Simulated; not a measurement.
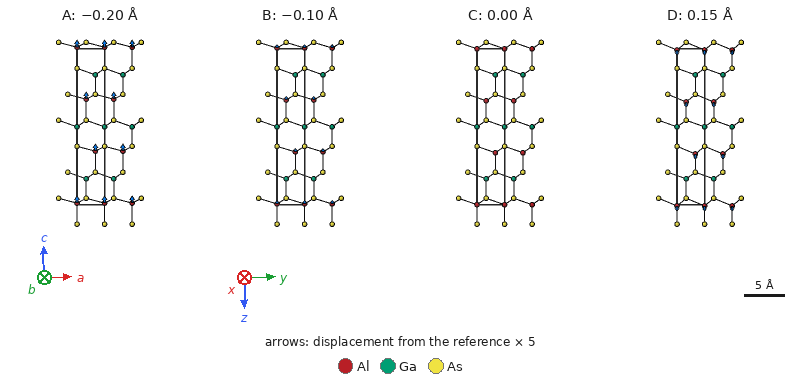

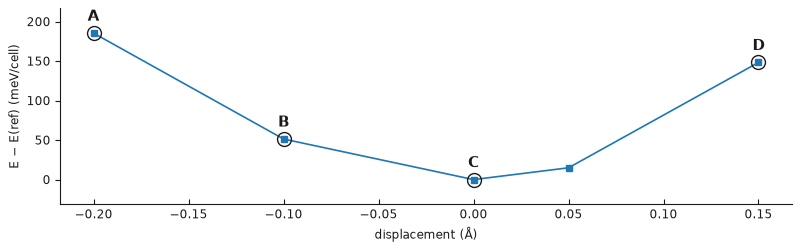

A scan of a crystal of AlGaAs₂ (R3m): the whole Al sublattice is shifted rigidly, along Cartesian [0 0 1], all else fixed. The lettered frames are marked on the plot. Style: ball-and-stick. Shown: the conventional cell (3 times the calculation's cell), repeated 2 × 2 × 1 with one cell outlined, along the b axis. Blue arrows: displacements from the reference. Lengths and directions refer to the drawn axes.

All numbers below come from DFT r2SCAN, scalar-relativistic, plane waves, PAW. (plane-wave cutoff 500 eV; k-point mesh 12 × 12 × 12; occupations gaussian; smearing width 0.05 eV; no spin polarisation). Energies (free energies at the smearing named) are counted from the relaxed crystal.

### Describe the profile.

The lowest computed point lies at the displacement 0.00 Å (0.0 meV/cell). The end points stand at 185.4 meV/cell (−0.20 Å) and 148.3 meV/cell (0.15 Å). The curvature at zero is about 12 eV/Å² per cell. At the highest point the shortest interatomic distance is 2.40 Å, against 2.45 Å in the reference. The distortion keeps the space group R3m.

The computed points:

```
displacement (Å)  E − E(ref) (meV/cell)
           −0.20                  185.4
           −0.10                   51.4
            0.00                    0.0
            0.05                   14.9
            0.15                  148.3
```

Timing: 5 of the runs behind this (r2SCAN single point; inputs of 4 atoms) took 68 to 76 s of wall time each (median 71 s), on one thread of Intel Xeon at 2.7 GHz. Launch command: `dft run input.yaml --threads 1 --pin off --max-ram 2560MiB --backend cpu --events-out ev --progress --plain --runs-dir out`. The hosts were shared, and the program was a development build.
